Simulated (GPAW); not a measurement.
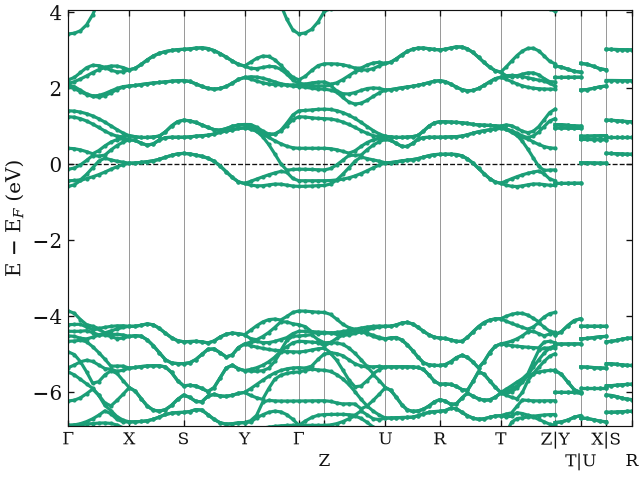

Describe the figure.

Band structure of TiOCl, space group Pmmn, 6 atoms in the cell (a = 3.38 Å, b = 3.79 Å, c = 8.03 Å, α = 90.00°, β = 90.00°, γ = 90.00°). Level of theory: PBEsol, PAW data sets generated in the run's folder for this functional, no spin polarisation, no spin-orbit coupling, 5×5×3 k mesh, 800 eV cutoff, Fermi-Dirac smearing of 0.05 eV; code GPAW 26.7.0. Energies are counted from the Fermi level.

A metal: 3 bands cross the Fermi level along this path. At R the nearest levels lie 4.57 eV below and 0.27 eV above the Fermi level.

The k mesh is coarse (spacing up to 0.37 Å⁻¹), so the values aren't converged. The cell's inner coordinates are idealised or old. Semilocal functionals often make such compounds metallic where correlation or magnetic order opens a gap, which also shifts bond lengths. Bands are joined in order of energy, so crossings between the computed points show as kinks or gaps. In reduced coordinates of the cell that was run, X is (0.5, 0, 0), S is (0.5, 0.5, 0), Y is (0, 0.5, 0), Z is (0, 0, 0.5), U is (0.5, 0, 0.5), R is (0.5, 0.5, 0.5) and T is (0, 0.5, 0.5).

The PBEsol band structure behind this (6 atoms in its input) needed 6.5 min on one thread of Arm Neoverse V2. The host was shared, so the time is rough.
